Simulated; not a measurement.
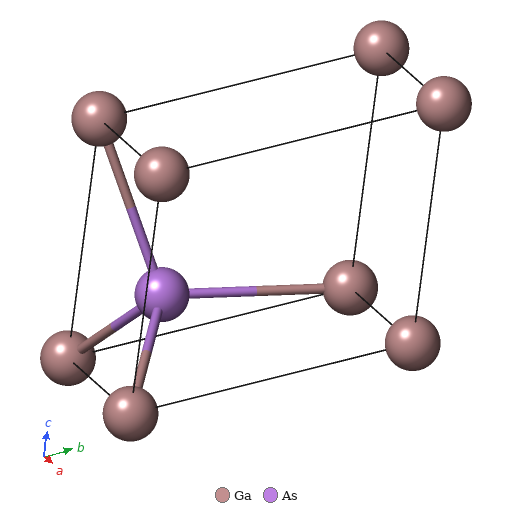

System: substitution (removed As, added N) in GaAs. The picture shows the cell.

Structure:
```yaml
crystal:
  lattice:
    - [0.00000, 2.82900, 2.82900]
    - [2.82900, 0.00000, 2.82900]
    - [2.82900, 2.82900, 0.00000]
  atoms:
    - { symbol: Ga, position: [0.00000, 0.00000, 0.00000] }
    - { symbol: As, position: [0.25000, 0.25000, 0.25000] }
```

Computed with an electronic-structure code: charge states of a point defect in a periodic supercell, each relaxed, energies over the elements' standard states with the Fermi level at the host's valence band top, point-charge and potential alignment terms added, no band filling term, levels over that top; plane waves with PAW datasets; energies extrapolated to zero smearing. Level: PBEsol, allowed.

host atoms in supercell 32; wave cutoff 420 eV; k mesh 3×3×3; occupations Gaussian; smearing width 0.02 eV; k shift (0, 0, 0) (mesh steps); start displacement 0 Å; defect kind substitution; removed element As; added element N; defect place (0.25, 0.25, 0.25) (fraction of the host cell vector); host gap 0.425 eV; static dielectric xx yy zz (16.2, 16.2, 16.2).

What does the calculation give for the formation energy of each charge state against the Fermi level?

Of the charges run, 0 is the lowest at every Fermi level in the gap, so no transition level between them lies inside it. Of the charges run, the lowest is 0 at the valence band top, 0 at mid-gap and 0 at the conduction band bottom, 0.42 eV higher. With the Fermi level at mid-gap the formation energy is 1.1 eV against the elements' standard states.

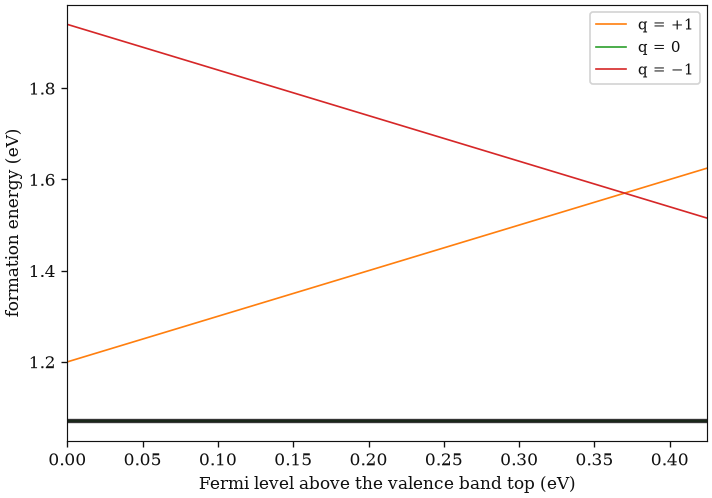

The thick line follows the lowest charge state; the axis spans the host's computed gap.

Limits of the calculation: bands overlap; the gap is small or closes, and spin-orbit coupling could change it; charged cell in a neutralising background; coarse k mesh; narrow smearing for a metal; potential alignment in doubt; small supercell; starting moments lost; symmetry that the supercell leaves at the site kept.

Wall-clock times with 32 atoms in the input: PBEsol single point, 47 s; PBEsol relaxation (3 runs), 3 to 4.2 min each. They ran on 4 threads of Arm Neoverse V1. Launch command: `dft run input.yaml --threads 4 --pin off --max-ram 10240MiB --backend cpu --events-out ev --progress --plain --runs-dir out`. The times give a sense of scale, and aren't a controlled comparison. The machines were shared with other jobs. The program was a development build.
